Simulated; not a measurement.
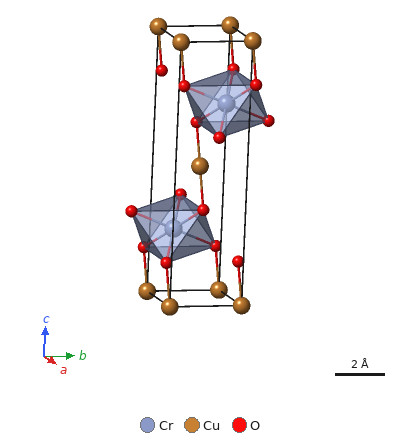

**Figure 1.** The input geometry (polyhedral view of the reduced cell, seen slightly off an axis; polyhedra are completed across the faces of the cell).

Geometry relaxation of CrCuO2 (part 1 of 2)

System: CrCuO2 (R-3m, 8 atoms in the cell).
Method: DFT PBE+U, scalar-relativistic, plane waves, PAW, Ueff = 3.7 eV on Cr d; Ueff = 4 eV on Cu d, spin-polarised.

The structure derives from an entry of the Crystallography Open Database. Figures and captions count atoms from 1; the log counts them from 0 in places.

## Input file
```yaml
crystal:
  lattice:
    - [1.5186164666, -0.8767736258, 11.4989491448]
    - [0.0, 1.7535472516, 11.4989491448]
    - [-1.5186164666, -0.8767736258, 11.4989491448]
  atoms:
    - { symbol: Cr, position: [0.25, 0.25, 0.25], spin: 2.78 }
    - { symbol: Cu, position: [0.0, 0.0, 0.0], spin: 0.05 }
    - { symbol: O, position: [0.0543998562, 0.0543998562, 0.0543998562] }
    - { symbol: O, position: [0.4456001438, 0.4456001438, 0.4456001438] }
    - { symbol: Cr, position: [0.75, 0.75, 0.75], spin: -2.78 }
    - { symbol: Cu, position: [0.5, 0.5, 0.5], spin: -0.05 }
    - { symbol: O, position: [0.5543998562, 0.5543998562, 0.5543998562] }
    - { symbol: O, position: [0.9456001437, 0.9456001437, 0.9456001437] }
basis:
  ecutwfc: 420
  ecutrho_ratio: 4
kpoints:
  mp_grid: { grid: [8, 8, 8] }
hamiltonian:
  xc: pbe
  hubbard:
    sites:
      - { species: Cr, l: d, u_eff: 3.7 }
      - { species: Cu, l: d, u_eff: 4.0 }
scf:
  occupations: { method: gaussian, width: 0.05 }
  lower_state_search: "off"
output:
  forces: true
  stress: true
  eigenvalues: true
  populations: true
magnetization:
  spin_polarized: true
relax:
  f_tol: 0.01
  max_steps: 30
  cell: { stress_tol: 0.05 }
checkpoint:
  read: start.run
  write: ck
  compress: false
  write_wavefunctions: false
  write_every: 100000
```

Hardware: 4 threads of Intel Xeon (Sapphire Rapids), 64 GiB of memory available, shared host.

Run as:
```bash
dft run input.yaml --threads 4 --pin off --max-ram 10240MiB --backend cpu --events-out ev --progress --plain --runs-dir out
```

## Output
```
Warning: checkpoint.read: spin seed differs: saved 11fc0111f4c6…, current 2b384e5131c3…; the loaded state replaces the seed-built initial guess (but the starting_ns of a DFT+U solve that opens without the state's occupation matrices), so the run may converge into the producing seed's basin, or, where the symmetry group that follows from this deck's starting moments and starting_ns does not hold the saved magnetisation, lose that magnetisation at its first build. Where atoms have moved since the state was saved, this difference can also decide whether moments are moved with them. A self-consistent run of this deck without the state starts from its starting moments and, under a DFT+U term, its starting_ns
basis.fft_grid_basis auto: the FFT boxes are laid along the combinations [[1, 0, -1], [0, 1, -1], [0, 0, 1]] of the cell's own vectors, 3.037, 3.037 and 11.632 Å long. The dense box has 24×24×80 points. Along the cell's own vectors, as sized, it would have 80×80×80, 11.11 times as many. Of the 6 symmetry operations that the crystal satisfies within crystal.symmetry.tolerance (time reversal apart; of a slab, those that keep its plane) the dense box along the cell's own vectors carries 6, and the one as laid loses 4 of those. basis.fft_grid_basis: typed keeps the cell's own vectors: state it where this run's energies or levels are differenced outside the engine with another run's, or held beside a run that keeps those vectors.
Cr: projections on atomic orbitals take those of the free atom [Ne] 3s2 3p6 3d5 4s1, of charge +0.00 (hamiltonian.pseudopotentials.projection_atoms); the dataset's partial waves leave at most 7.0e-7 of an orbital's norm unspanned inside its sphere
Cu: projections on atomic orbitals take those of the free atom [Ne] 3s2 3p6 3d10 4s1, of charge +0.00 (hamiltonian.pseudopotentials.projection_atoms); the dataset's partial waves leave at most 2.0e-6 of an orbital's norm unspanned inside its sphere
O: projections on atomic orbitals take those of the free atom [He] 2s2 2p4, of charge +0.00 (hamiltonian.pseudopotentials.projection_atoms); the dataset's partial waves leave at most 1.9e-8 of an orbital's norm unspanned inside its sphere
Engine: dft, x86_64-unknown-linux-gnu
Pseudopotentials: kind: paw
Pseudopotential: Cr, paw, valence charge 14, recommended cutoff 420 eV (normal), Cr.paw
Pseudopotential: Cu, paw, valence charge 19, recommended cutoff 420 eV (normal), Cu.paw
Pseudopotential: O, paw, valence charge 6, recommended cutoff 420 eV (normal), O.paw
Functional definition: PBE
  parameter kappa = 0.804
  parameter beta = 0.06672455060314922
  exchange = pbe_x(kappa = kappa, mu = beta*pi^2/3)
  correlation = pbe_c(beta = beta)
Crystal: 8 atoms, lattice volume = 91.864 Å³
Basis set: ecut = 420 eV, 1785 PW (Γ), FFT grids on a1−a3, a2−a3, a3, exchange–correlation on 48×48×160 points (8 copies of the dense FFT grid, shifted against one another)
Bands: 58, of which v1, the nominal top of the filled ones, is band 45 counted from 1 (44 counted from 0)
Symmetry: 6 space group operations
Space group: R3m (ITA 160), of the structure as read, at distance tolerance 4.5e-5 Å
Magnetic group: BNS 160.68 (UNI 1298), of the structure as read, at distance tolerance 4.5e-5 Å
k-points: 65 of 512 (time reversal used)
Non-local potential: Cr, projectors of the file, l = 0: 3, l = 1: 2, l = 2: 3, l = 3: 1
Non-local potential: Cu, projectors of the file, l = 0: 3, l = 1: 2, l = 2: 3, l = 3: 1
Non-local potential: O, projectors of the file, l = 0: 2, l = 1: 2, l = 2: 1
PAW form: soft (Blöchl's): semilocal exchange-correlation on the pseudo side does not see the compensation charge
PAW one-centre angular grid: Cr, 590 points (default); XC on 64 Gauss nodes
PAW one-centre angular grid: Cu, 590 points (default); XC on 64 Gauss nodes
PAW one-centre angular grid: O, 110 points (default); XC on 64 Gauss nodes
Initial density: read from a saved state, or passed on in memory by an earlier SCF of this step, an earlier step, the calling program or the single point that the run made first
Starting moments: Σ|m| = 5.66 μB on 4 of 8 sites; this step starts from the density that it was given
Initial wavefunctions: pseudopotential atomic-orbital guess
Functional: x = pbe(κ = 0.804, μ = 0.2195149727645171), c = pbe(β = 0.06672455060314922)
the translation (0.5, 0.5, 0.5) carries every atom to within crystal.symmetry.tolerance of an atom of its element with the starting moment reversed, but both spin channels are solved: the run starts from a saved state that isn't shown to keep it, or this solve from the single point that its walk made first
iter 1 solved again at ethr=1.13e-7 eV; its pass at ethr=3.10e-3 eV (dr2=1.01e-4 eV) is discarded
SCF iter   1: F=—  HF=-22271.928533 eV  |F-HF|=—  |Δ(HF+E_count)|=         —  Δρ=5.94e-6 (↑5.93e-6 ↓5.94e-6)  dr2=1.01e-7  dr2_m=6.61e-9  M=0.000 μB ∫|m|=6.445 μB  β_m=0.30  ethr=1.13e-7  ⟨swp⟩=3.2  Hψ=44046  notcnv=0
preconditioner: auto → Resta (q_TF=auto, 2.719 Å⁻¹)  ε∞=8.4  [insulator: Δε(μ)=2.384 eV  Ē_g=10.811 eV  σ=0.050 eV  W_gap=1.00  n_scr=38 (ndim 8)  ℏωp=29.5 eV  f_vac=0.019  D(μ)=0.00/eV (n_scr^D=0)  ε∞_Penn≈8.4]
spin=Collinear: Resta preconditioning applied to the charge; magnetization (m = ρ↑ − ρ↓) channel mixes plain (no charge-response kernel on spin).
SCF iter   2: F=—  HF=-22271.928542 eV  |F-HF|=—  |Δ(HF+E_count)|=   8.27e-6  Δρ=3.79e-6 (↑3.79e-6 ↓3.79e-6)  dr2=5.19e-8  dr2_m=3.34e-9  M=0.000 μB ∫|m|=6.445 μB  β_m=0.57  ethr=1.11e-10  ⟨swp⟩=4.0  Hψ=28281  notcnv=0
SCF iter   3: F=-22271.928542 eV  HF=-22271.928542 eV  |F-HF|=2.80e-8  |Δ(HF+E_count)|=   3.91e-9  Δρ=3.28e-6 (↑3.28e-6 ↓3.28e-6)  dr2=3.10e-8  dr2_m=1.07e-9  M=0.000 μB ∫|m|=6.445 μB  ethr=5.77e-11  ⟨swp⟩=2.0  Hψ=22208  notcnv=0
SCF 1 converged in 3 iterations: F = -22271.928542 eV  dr2 = 3.10e-8
  greatest PAW one-centre occupation: 1.000 electrons in one spin orbital (limit 2), on the Cu atom at site 1 (counted from 0), in its partial waves of l = 0
relax step   1: F+E_penalty+E_count = -22271.92854167 eV  Δ(F+E_penalty+E_count) = +0.000e0 eV  max|allowed force component| = 1.253e-2 eV/Å  Δτ_max = 0.0000 Å  P = -0.055 GPa  Ω = 91.864 Å³  (3 SCF iters, dr2 threshold 1.00e-7 eV, accepted)
Crystal: 8 atoms, lattice volume = 91.853 Å³
Initial density: handed on by an earlier stage of this run
Initial wavefunctions: those handed on with the density
the translation (0.5, 0.5, 0.5) carries every atom to within crystal.symmetry.tolerance of an atom of its element with the starting moment reversed, but both spin channels are solved: the run starts from a saved state that isn't shown to keep it, or this solve from the single point that its walk made first
iter 1 solved again at ethr=1.38e-9 eV; its pass at ethr=3.10e-3 eV (dr2=1.25e-6 eV) is discarded
SCF iter   1: F=—  HF=-22271.928595 eV  |F-HF|=—  |Δ(HF+E_count)|=         —  Δρ=2.81e-5 (↑2.81e-5 ↓2.81e-5)  dr2=1.21e-6  dr2_m=1.88e-7  M=0.000 μB ∫|m|=6.444 μB  β_m=0.30  ethr=1.38e-9  ⟨swp⟩=2.0  Hψ=27348  notcnv=0
preconditioner: auto → Resta (q_TF=auto, 2.719 Å⁻¹)  ε∞=8.4  [insulator: Δε(μ)=2.386 eV  Ē_g=10.813 eV  σ=0.050 eV  W_gap=1.00  n_scr=38 (ndim 8)  ℏωp=29.5 eV  f_vac=0.019  D(μ)=0.00/eV (n_scr^D=0)  ε∞_Penn≈8.4]
spin=Collinear: Resta preconditioning applied to the charge; magnetization (m = ρ↑ − ρ↓) channel mixes plain (no charge-response kernel on spin).
SCF iter   2: F=—  HF=-22271.928595 eV  |F-HF|=—  |Δ(HF+E_count)|=   7.66e-8  Δρ=1.74e-5 (↑1.74e-5 ↓1.74e-5)  dr2=2.24e-7  dr2_m=9.33e-8  M=0.000 μB ∫|m|=6.444 μB  β_m=0.44  ethr=1.35e-9  ⟨swp⟩=1.8  Hψ=8281  notcnv=0
SCF iter   3: F=—  HF=-22271.928596 eV  |F-HF|=—  |Δ(HF+E_count)|=   2.48e-7  Δρ=9.26e-6 (↑9.25e-6 ↓9.26e-6)  dr2=7.14e-8  dr2_m=3.32e-8  M=0.000 μB ∫|m|=6.444 μB  β_m=0.62  ethr=2.49e-10  ⟨swp⟩=2.0  Hψ=10077  notcnv=0
SCF iter   4: F=—  HF=-22271.928596 eV  |F-HF|=—  |Δ(HF+E_count)|=   1.41e-7  Δρ=5.06e-6 (↑5.06e-6 ↓5.06e-6)  dr2=4.68e-8  dr2_m=2.31e-9  M=0.000 μB ∫|m|=6.444 μB  β_m=0.58  ethr=7.93e-11  ⟨swp⟩=2.0  Hψ=13130  notcnv=0
SCF iter   5: F=-22271.928596 eV  HF=-22271.928596 eV  |F-HF|=3.92e-9  |Δ(HF+E_count)|=   4.66e-9  Δρ=2.26e-6 (↑2.26e-6 ↓2.26e-6)  dr2=5.46e-9  dr2_m=1.16e-9  M=0.000 μB ∫|m|=6.444 μB  ethr=1.09e-11  ⟨swp⟩=2.0  Hψ=26350  notcnv=0
SCF 2 converged in 5 iterations: F = -22271.928596 eV  dr2 = 5.46e-9
relax step   2: F+E_penalty+E_count = -22271.92859583 eV  Δ(F+E_penalty+E_count) = -5.416e-5 eV  max|allowed force component| = 4.531e-3 eV/Å  Δτ_max = 0.0004 Å  P = -0.020 GPa  Ω = 91.853 Å³  energy of the carried Pulay correction = +4.022e-5 eV  (5 SCF iters, dr2 threshold 9.82e-9 eV, accepted)
Initial wavefunctions: pseudopotential atomic-orbital guess (no wavefunctions were taken with the density)
the translation (0.5, 0.5, 0.5) carries every atom to within crystal.symmetry.tolerance of an atom of its element with the starting moment reversed, but both spin channels are solved: the run starts from a saved state that isn't shown to keep it, or this solve from the single point that its walk made first
iter 1 solved again at ethr=1.10e-7 eV; its pass at ethr=3.10e-3 eV (dr2=9.92e-5 eV) is discarded
SCF iter   1: F=—  HF=-22271.928550 eV  |F-HF|=—  |Δ(HF+E_count)|=         —  Δρ=2.36e-6 (↑2.36e-6 ↓2.36e-6)  dr2=5.35e-9  dr2_m=1.28e-9  M=0.000 μB ∫|m|=6.444 μB  β_m=0.30  ethr=1.10e-7  ⟨swp⟩=3.2  Hψ=44077  notcnv=0
eigensolver tolerance schedule: the retry pair's looser diagonalisation over-reported the residual by 18517.41 of it (diagonalisation noise at 1.92 of the residual, at the tolerance the schedule requests for it); recorded, not acted on — ethr = c·dr2/N_el stays at c = 1.0e-1
preconditioner: auto → Resta (q_TF=auto, 2.719 Å⁻¹)  ε∞=8.4  [insulator: Δε(μ)=2.385 eV  Ē_g=10.813 eV  σ=0.050 eV  W_gap=1.00  n_scr=38 (ndim 8)  ℏωp=29.5 eV  f_vac=0.019  D(μ)=0.00/eV (n_scr^D=0)  ε∞_Penn≈8.4]
spin=Collinear: Resta preconditioning applied to the charge; magnetization (m = ρ↑ − ρ↓) channel mixes plain (no charge-response kernel on spin).
SCF iter   2: F=—  HF=-22271.928553 eV  |F-HF|=—  |Δ(HF+E_count)|=   2.45e-6  Δρ=1.57e-6 (↑1.57e-6 ↓1.57e-6)  dr2=1.74e-9  dr2_m=7.29e-10  M=0.000 μB ∫|m|=6.444 μB  β_m=0.39  ethr=5.95e-12  ⟨swp⟩=3.0  Hψ=16063  notcnv=0
SCF iter   3: F=—  HF=-22271.928553 eV  |F-HF|=—  |Δ(HF+E_count)|=   1.47e-9  Δρ=1.02e-6 (↑1.02e-6 ↓1.02e-6)  dr2=6.98e-10  dr2_m=3.36e-10  M=0.000 μB ∫|m|=6.444 μB  β_m=0.70  ethr=1.93e-12  ⟨swp⟩=1.0  Hψ=7540  notcnv=0
SCF iter   4: F=—  HF=-22271.928553 eV  |F-HF|=—  |Δ(HF+E_count)|=   1.34e-9  Δρ=3.36e-7 (↑3.36e-7 ↓3.36e-7)  dr2=2.76e-10  dr2_m=7.52e-12  M=0.000 μB ∫|m|=6.444 μB  β_m=0.61  ethr=1.00e-12  ⟨swp⟩=2.0  Hψ=13000  notcnv=0
SCF iter   5: F=-22271.928553 eV  HF=-22271.928553 eV  |F-HF|=3.64e-11  |Δ(HF+E_count)|=  2.91e-11  Δρ=1.66e-7 (↑1.66e-7 ↓1.66e-7)  dr2=5.96e-11  dr2_m=4.15e-12  M=0.000 μB ∫|m|=6.444 μB  ethr=1.00e-12  ⟨swp⟩=2.6  Hψ=25413  notcnv=0
SCF 3 converged in 5 iterations: F = -22271.928553 eV  dr2 = 5.96e-11
relax step   3: F+E_penalty+E_count = -22271.92855252 eV  Δ(F+E_penalty+E_count) = +4.331e-5 eV  max|allowed force component| = 4.530e-3 eV/Å  Δτ_max = 0.0000 Å  P = -0.021 GPa  Ω = 91.853 Å³  stress off target by 2.36e-2 GPa  SCF on the basis re-selected at this cell (its energy is not comparable with the rows above)  (5 SCF iters)
```

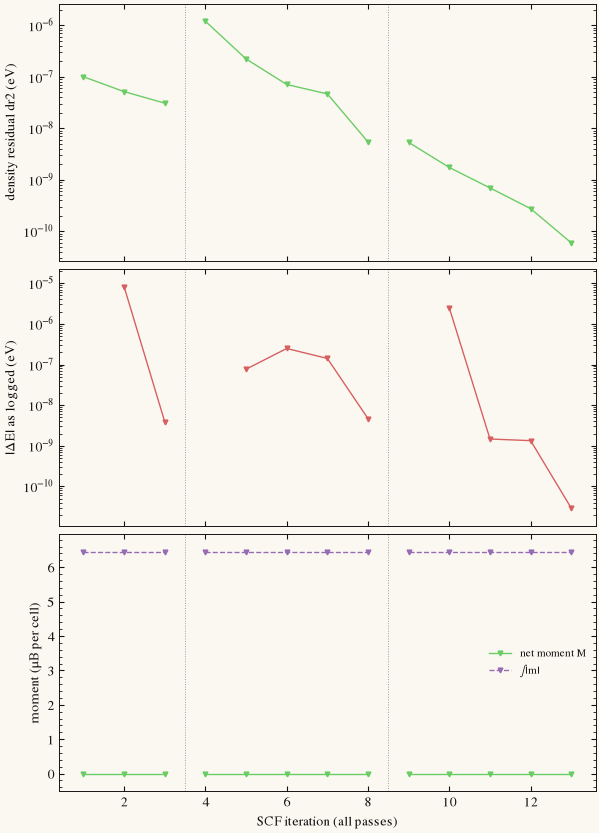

**Figure 2.** Convergence of the self-consistent field: density residual dr2, size of the energy change and magnetic moment against the SCF iteration. The dotted lines part the SCF passes of the relaxation: geometry steps, rejected trials and re-solves on a re-selected basis. The passes take 3, 5 and 5 iterations. The net moment stays at 0.0 μB per cell.

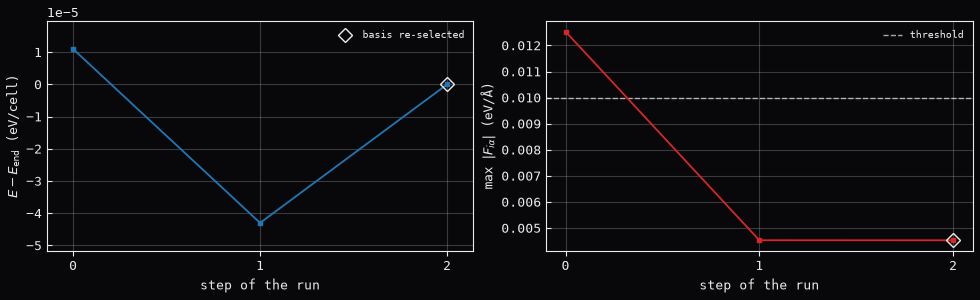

**Figure 3.** Progress of the relaxation, step by step (the first geometry is step 0 here and step 1 in the log). The energy falls by 0.1 meV per cell of the calculation in 1 geometry step. Largest force component: 0.013 eV/Å at the start, 0.0045 eV/Å at the end. Pressure: −0.06 GPa at the start and −0.02 GPa at the end. The atoms keep their places (all moves are under 0.005 Å). The lattice vectors keep their values. The space group stays R-3m (No. 166). A last SCF at the same geometry on a re-selected plane-wave basis shifts the energy by +0.0 meV per cell of the calculation.

Time and hardware: the PBE+U cell relaxation behind this (8 atoms in its input) took 34 s on 4 threads of Intel Xeon Platinum 8488C (Sapphire Rapids). The machine was shared, and the program was a development build.
